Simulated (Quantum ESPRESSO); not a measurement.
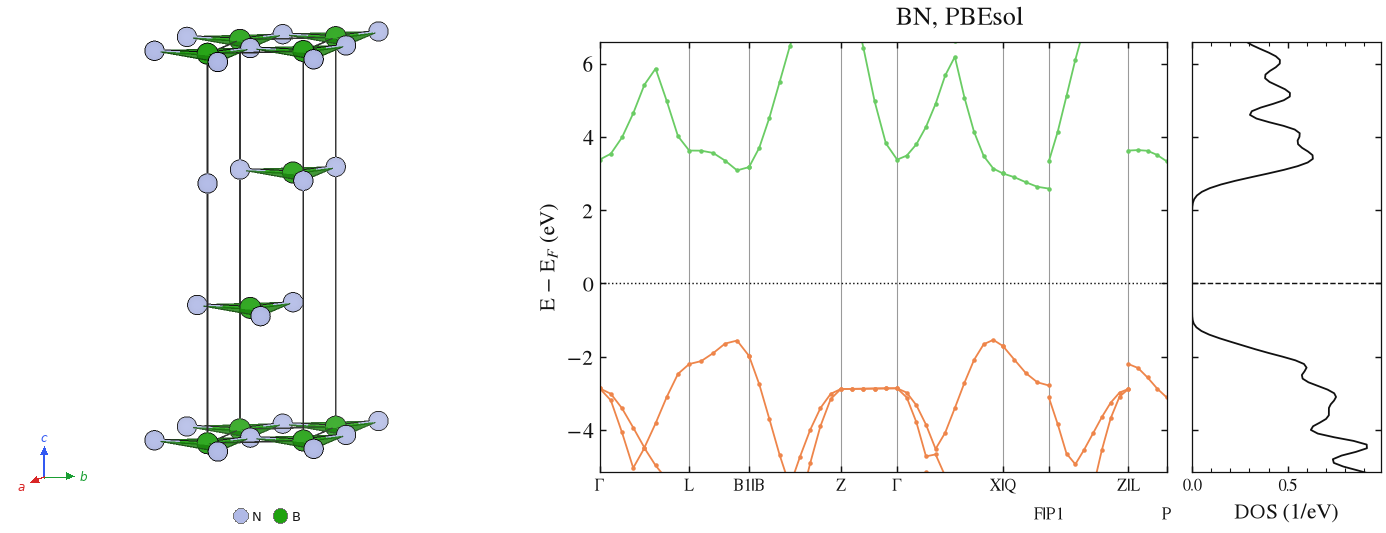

Band structure and density of states, beside the structure. Energies are counted from the Fermi level. The DOS curve is built from the levels of the k mesh with Gaussians 0.55 eV wide, which also blur the band edges; ripples of that width can come from the mesh.

System: BN, space group R3m (No. 160), 2 atoms in the primitive cell.

```cif
data_structure
_symmetry_space_group_name_H-M 'P 1'
_symmetry_Int_Tables_number 1
_cell_length_a 3.6693
_cell_length_b 3.6693
_cell_length_c 3.6693
_cell_angle_alpha 39.872
_cell_angle_beta 39.872
_cell_angle_gamma 39.872
_cell_volume 18.29
loop_
_atom_site_label
_atom_site_type_symbol
_atom_site_fract_x
_atom_site_fract_y
_atom_site_fract_z
_atom_site_occupancy
N1 N 0.66724 0.66724 0.66724 1
B1 B 0.00033 0.00033 0.00033 1
```

Level of theory: PBEsol, GBRV 1.5 PBEsol, no spin polarisation, no spin-orbit coupling, 12×12×12 k mesh, 612 eV cutoff; code Quantum ESPRESSO 7.5.

### Read off the fundamental gap and say whether it is direct.

An insulator. The gap along this path is 4.13 eV and indirect, from the valence-band top between Γ and X to the conduction-band bottom at F; the smallest direct gap is 4.65 eV, between L and B1.

### What are the direct gaps at Γ, P and L?

The direct gaps are 6.24 eV at Γ, 6.45 eV at P and 5.83 eV at L.

LDA, GGA and most meta-GGA functionals understate gaps. The usual form of BN is layered hexagonal. In reduced coordinates of the cell that was run, L is (0.5, 0, 0), B1 is (0.5, 0.197, −0.197), B is (0.803, 0.5, 0.197), Z is (0.5, 0.5, 0.5), X is (0.349, 0, −0.349), Q is (0.651, 0.349, 0), F is (0.5, 0.5, 0), P1 is (0.651, 0.651, 0.197) and P is (0.803, 0.349, 0.349).

Timing: the PBEsol band structure behind this (2 atoms in its input) took 18 s of wall time on 2 MPI ranks of Arm Neoverse V1. The host was shared with other jobs.
